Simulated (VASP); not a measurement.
Input of the run:

POSCAR:
```
SnO2
1.0
   -2.0000686112      2.0000686112      5.1236788559
    2.0000686112     -2.0000686112      5.1236788559
    2.0000686112      2.0000686112     -5.1236788559
Sn O
2 4
Direct
    0.0000000000      0.0000000000      0.0000000000
    0.7500000000      0.2500000000      0.5000000000
    0.5465225900      0.0465225900      0.5000000000
    0.2034774100      0.2034774100      0.0000000000
    0.9534774100      0.4534774100      0.5000000000
    0.7965225900      0.7965225900      0.0000000000
```

INCAR.step1:
```
SYSTEM = SnO2
PREC = Accurate
ENCUT = 520
EDIFF = 1E-6
ISMEAR = -1
SIGMA = 0.05
LREAL = .False.
LASPH = .True.
NELM = 100
ALGO = Normal
ISIF = 2
LWAVE = .False.
LCHARG = .True.
GGA = RP
```

KPOINTS.step1:
```
Automatic mesh
0
Gamma
  9 9 9
  0 0 0
```

INCAR.step2:
```
SYSTEM = SnO2
PREC = Accurate
ENCUT = 520
EDIFF = 1E-6
ISMEAR = 0
SIGMA = 0.05
LREAL = .False.
LASPH = .True.
NELM = 100
ALGO = Normal
ISIF = 2
LWAVE = .False.
LCHARG = .False.
GGA = RP
ICHARG = 11
```

KPOINTS.step2:
```
path GXYSGZS1NPY1Z,XP
15
line-mode
reciprocal
 0.0000000000  0.0000000000  0.0000000000  G
-0.5000000000  0.5000000000  0.0000000000  X

-0.5000000000  0.5000000000  0.0000000000  X
-0.5000000000  0.5000000000 -0.0761896521  Y

-0.5000000000  0.5000000000 -0.0761896521  Y
-0.2880948261  0.2880948261 -0.2880948261  S

-0.2880948261  0.2880948261 -0.2880948261  S
 0.0000000000  0.0000000000  0.0000000000  G

 0.0000000000  0.0000000000  0.0000000000  G
 0.5000000000  0.5000000000 -0.5000000000  Z

 0.5000000000  0.5000000000 -0.5000000000  Z
 0.2880948261  0.7119051739 -0.7119051739  S1

 0.2880948261  0.7119051739 -0.7119051739  S1
 0.0000000000  0.5000000000 -0.5000000000  N

 0.0000000000  0.5000000000 -0.5000000000  N
-0.2500000000  0.7500000000 -0.2500000000  P

-0.2500000000  0.7500000000 -0.2500000000  P
 0.0761896521  0.9238103479 -0.5000000000  Y1

 0.0761896521  0.9238103479 -0.5000000000  Y1
 0.5000000000  0.5000000000 -0.5000000000  Z

-0.5000000000  0.5000000000  0.0000000000  X
-0.2500000000  0.7500000000 -0.2500000000  P
```

System: SnO₂, space group I4_1/amd, 6 atoms in the primitive cell.

VASP; RPBE, VASP PAW PBE potentials, release 64 (Sn_d, O), no spin polarisation, no spin-orbit coupling, 9×9×9 k mesh, 520 eV cutoff, Fermi-Dirac smearing of 0.05 eV.

Predict the main features of the band structure and density of states. The path is Γ–X–Y–Σ–Γ–Z–Σ1–N–P–Y1–Z|X–P.

The bands leave a gap. The gap along this path is 1.74 eV and indirect, from the valence-band top at P to the conduction-band bottom at Γ; the smallest direct gap is 2.12 eV, at Γ. At X the top valence band lies only 0.04 eV lower. Two bands meet at the valence-band top at P: it is doubly degenerate (spin aside). The direct gaps are 4.61 eV at Z and 2.12 eV at Γ. Within the window shown, the tallest peak of the filled states lies 0.6 eV under the valence-band top, at about 9 states per eV and cell.

The PAW data sets were made with another functional. LDA, GGA and most meta-GGA functionals understate gaps. The usual form of SnO2 is rutile. In reduced coordinates of the cell that was run, X is (−0.5, 0.5, 0), Y is (−0.5, 0.5, −0.076), Σ is (−0.288, 0.288, −0.288), Z is (0.5, 0.5, −0.5), Σ1 is (0.288, 0.712, −0.712), N is (0, 0.5, −0.5), P is (−0.25, 0.75, −0.25) and Y1 is (0.076, 0.924, −0.5).

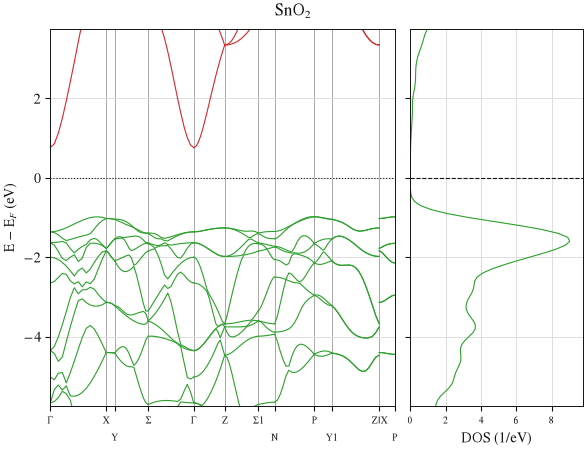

Band structure and density of states. Energies are counted from the Fermi level. The DOS curve is built from the levels of the k mesh with Gaussians 0.55 eV wide, which also blur the band edges; ripples of that width can come from the mesh.

The RPBE band structure behind this (6 atoms in its input) took 11 min (wall time) on one MPI rank of Intel Xeon Platinum 8259CL (Skylake/Cascade Lake). Launch command: `mpirun -np 1 vasp_std > vasp.out`. The host was shared, so the time is rough.
